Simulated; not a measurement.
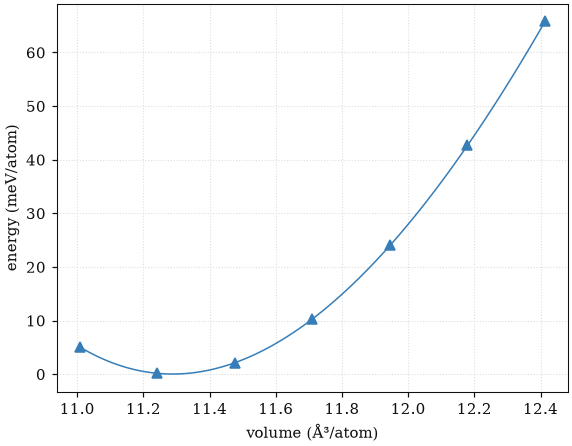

Method: all-electron LAPW DFT, no spin polarisation; energies at scaled volumes of the given cell, shape and fractions fixed, counted from the fit's minimum, third-order Birch-Murnaghan fit. Level: PBEsol.

k mesh 8×8×6; occupations Fermi–Dirac; smearing width 0.05 eV; potentials all electron LAPW, scalar relativistic; program settings basis error eV/atom 0.002.

Cell as given: a = 3.827 Å, b = 3.827 Å, c = 5.472 Å, α = 109.89°, β = 109.89°, γ = 90.01°; 6 atoms.

Energy against volume for TiO₂, space group C2/c (No. 15).

A third-order Birch–Murnaghan fit gives V0 = 11.29 Å³/atom, B0 = 222 GPa and B′ = 4.3. The energy is 5.02 meV/atom at volume 11.01 Å³/atom and 65.79 meV/atom at 12.41 Å³/atom; the lowest computed point is at volume 11.24 Å³/atom (0.13 meV/atom), in a single well.

Limits of the calculation: the atomic fractions, and in a volume scan the shape, are frozen while scaling, which makes layered, chain and framework solids too stiff.

Run time: the PBEsol equation of state behind this (6 atoms in its input) took 5.4 min (wall time) on 4 threads of Intel Xeon at 2.7 GHz. The host was shared, and the program was a development build.
